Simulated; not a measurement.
System: BN (space group P1).

Method: all-electron LAPW DFT, no spin polarisation; energies at scaled volumes of the given cell, shape and fractions fixed, counted from the fit's minimum, third-order Birch-Murnaghan fit. All runs: no spin polarisation.

k mesh 13×13×9; occupations Fermi–Dirac; smearing width 0.05 eV; potentials all electron LAPW, scalar relativistic.

Predict the pressure against volume, with one curve for each functional. The cases: PBEsol; LDA; r2SCAN.

The fitted equilibrium volumes, smallest first, are LDA 8.132, r2SCAN 8.271, PBEsol 8.297 Å³/atom. The fitted bulk moduli, smallest first, are PBEsol 264.2, r2SCAN 271.3, LDA 275.1 GPa. For PBEsol, the pressure falls from 20.20 GPa at volume 7.7537 Å³/atom to −12.60 GPa at 8.7435 Å³/atom, and changes sign near 8.30 Å³/atom. For LDA, the pressure falls from 14.27 GPa at volume 7.7537 Å³/atom to −17.51 GPa at 8.7435 Å³/atom, and changes sign near 8.13 Å³/atom. For r2SCAN, the pressure falls from 19.67 GPa at volume 7.7537 Å³/atom to −13.64 GPa at 8.7435 Å³/atom, and changes sign near 8.27 Å³/atom.

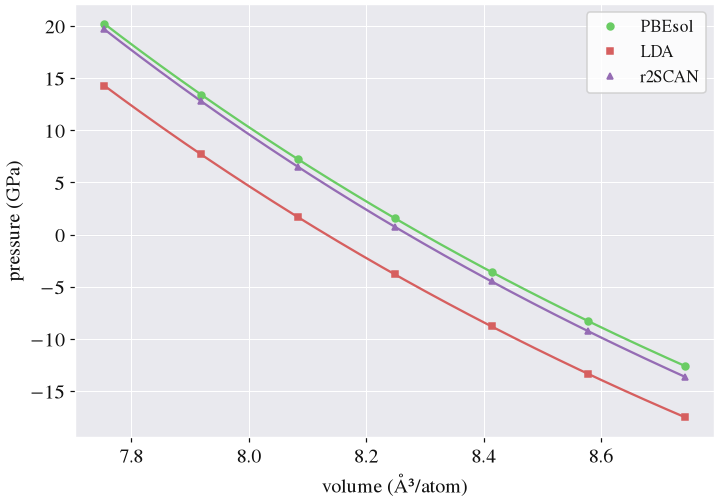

Keep in mind: the atomic fractions, and in a volume scan the shape, are frozen while scaling, which makes layered, chain and framework solids too stiff.

Wall time of the runs with 2 atoms in the input: PBEsol equation of state, 25 min; LDA equation of state, 25 min; r2SCAN equation of state, 26 min. They ran on one thread of Arm Neoverse N1. The times give a sense of scale, and aren't a controlled comparison. The hosts were shared with other jobs. The program was a development build.
